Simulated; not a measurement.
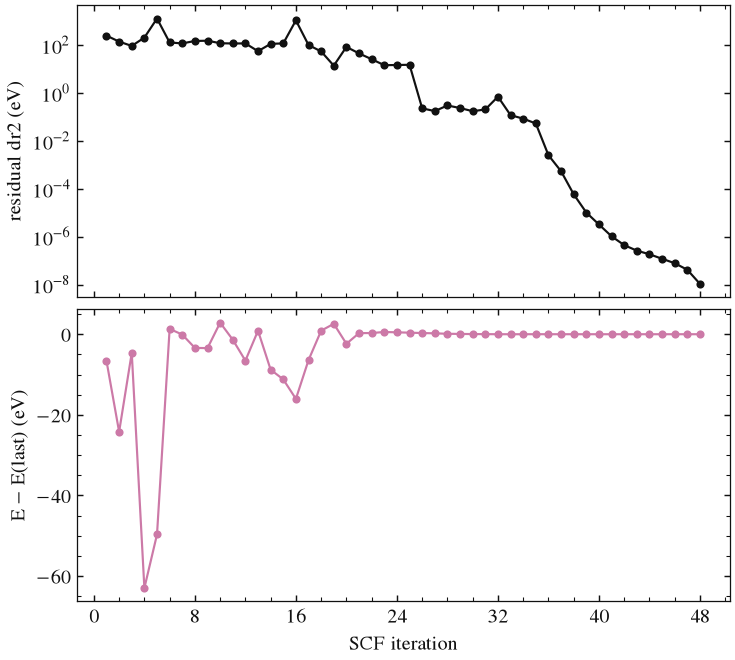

Figure. SCF iterations of a calculation: density residual dr2, Harris–Foulkes energy less its last value. The run: NdSi₂Ru₂ (I4/mmm, 5 atoms in the cell), by the program, DFT, r2SCAN, PAW, plane waves, scalar-relativistic; cutoff 500 eV, 5×5×6 k-mesh, Gaussian smearing of 0.1 eV, collinear spins. Setting under test: opposed moments ↑↓↓, no search for lower states. dr2 is the charge part; the magnetisation has a residual of its own.

It converged, after 48 iterations. The residual falls unevenly and jumps up by a factor of two or more 6 times on the way down. The program keeps the magnetisation out of the quasi-Newton mixer until iteration 15 and then restarts the mixer with it. The state reached needn't be the lowest one. The residual starts near 200 and ends near 10⁻⁸ eV.

Cost: the run behind this (5 atoms in its input) took 1.9 min of wall time on 2 threads (processor not recorded). The program was a development build.
